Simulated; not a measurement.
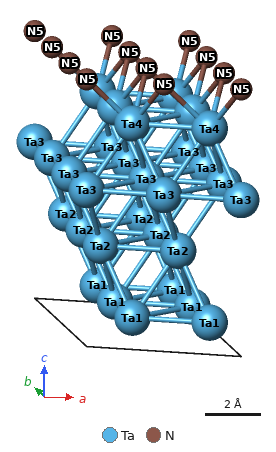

A slab of composition Ta4N (cut from the Fm-3m phase), before the constrained relaxation. The picture is a ball-and-stick view of the 2 × 3 repeat of the cell, outlined in the plane, without the vacuum, seen slightly off an axis.

Case: N put at a hollow Ta-Ta-Ta site. The slab is the (1 1 1) face of Ta with N on it. 2 atoms are held fixed.

All numbers below come from DFT PBEsol, scalar-relativistic, plane waves, PAW.

Input
```yaml
crystal:
  lattice:
    - [2.952588334, 0.0, 0.0]
    - [-1.476294167, 2.5570165042, 0.0]
    - [0.0, 0.0, 26.2323348389]
  atoms:
    - { symbol: Ta, position: [0.6666666667, 0.3333333333, 0.3240275809] }
    - { symbol: Ta, position: [0.3333333333, 0.6666666667, 0.415928599] }
    - { symbol: Ta, position: [0.0, 0.0, 0.5077378576] }
    - { symbol: Ta, position: [0.6666666667, 0.3333333333, 0.5991526892] }
    - { symbol: "N", position: [0.0, 0.0, 0.6647206233] }
basis:
  ecutwfc: 420
kpoints:
  mp_grid: { grid: [12, 12, 1] }
hamiltonian:
  xc: pbesol
scf:
  occupations: { method: gaussian, width: 0.1 }
output:
  forces: true
  eigenvalues: true
  write_density: true
  write_potential: true
  elf: true
  volumetric_format: npy
relax:
  adjacent_minimum: "off"
  f_tol: 0.03
  max_steps: 70
  constraints: [{ sites: [0, 1] }]
efield:
  axis: 3
  dipole_correction: true
  ramp_width: 0.04
```

Launched with:
```bash
dft run input.yaml --threads 2 --pin off --max-ram 5120MiB --backend cpu --events-out ev --progress --plain --runs-dir out
```

Question: Where does the constrained relaxation end?

Answer: Over 5 accepted moves (6 points after the start) the energy falls by 3.537 eV per cell of the calculation. Largest force component left free by the constraints: 5.2 eV/Å at the start, 0.0022 eV/Å at the end. The line search rejected the trial step at point 3 of the run, counted from 0. N5 moves most: 0.53 Å along the normal (−c). By element the largest moves are N 0.53 Å, Ta 0.24 Å. The cell stays as it was. Near-neighbour distances that change, for instance: Ta4–N5 2.422 → 1.951 Å, Ta3–Ta4 2.942 → 3.095 Å, Ta2–Ta3 2.951 → 2.995 Å. Among the angles between lasting bonds that change: Ta4–N5–Ta4 75.1° → 98.3°.

The end point in the same view:

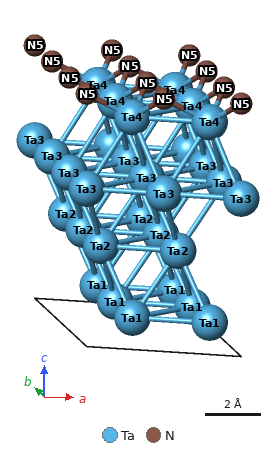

Limits of the set-up: the cell has an odd number of electrons but was run without spin polarisation; the periodic images lie only 3.0 Å apart, so the values are limited by the cell's size.

Run time: the PBEsol relaxation behind this (5 atoms in its input) needed 56 s on 2 threads of Arm Neoverse V1, with a peak memory of 0.46 GiB. The host was shared, and the program was a development build.
